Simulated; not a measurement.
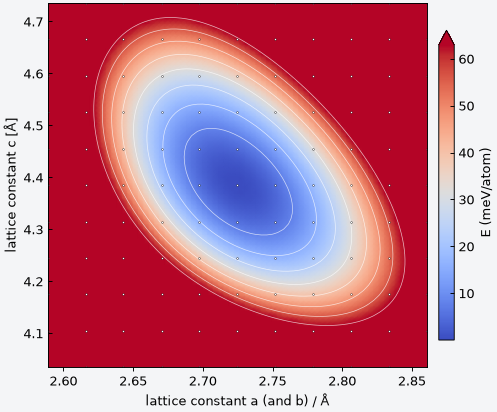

Rh (P6_3/mmc, No. 194; 2 atoms in the cell). The energy is mapped over the lattice constants a and c of the conventional cell. First axis: lattice constant a (and b). Second axis: lattice constant c. Nothing is relaxed (symmetry fixes all fractional coordinates). Grid: 11 × 11 points. Energies are in meV/atom, from the lowest grid point. These are results of DFT PBE, scalar-relativistic, plane waves, PAW, not measurements. Settings: cutoff 420 eV, k-mesh 18×18×10 in the order of the run's cell vectors, gaussian smearing 0.15 eV, no spin polarisation.

In the figure: a smooth colour map with a few white contour lines, dots at the grid points, one colour for all values above the top of the scale. Between grid points the surface is interpolated.

Question: Where is the minimum, and how stiff is the well along each coordinate?

Answer: The interpolated minimum is at lattice constant a (and b) ≈ 2.725 Å, lattice constant c ≈ 4.388 Å. The curvatures there are about 28 eV/Å² and 4 eV/Å², with a cross term of about 5.1 eV/Å² (per cell of 2 atoms). Round the minimum the valley is somewhat tilted: raising lattice constant a (and b) shifts the best value of lattice constant c downwards (coupling k₁₂/√(k₁₁k₂₂) about 0.5).

PAW datasets: the set soft_1.

The run behind this (2 atoms in its input) took 4.4 min of wall time on one thread of AMD EPYC 9R45 (Zen 5). The command was `dft run input.yaml --threads 1 --pin off --max-ram 2048MiB --backend cpu --events-out ev --progress --plain --runs-dir out`. The host was shared, so the time is rough. The program was a development build.
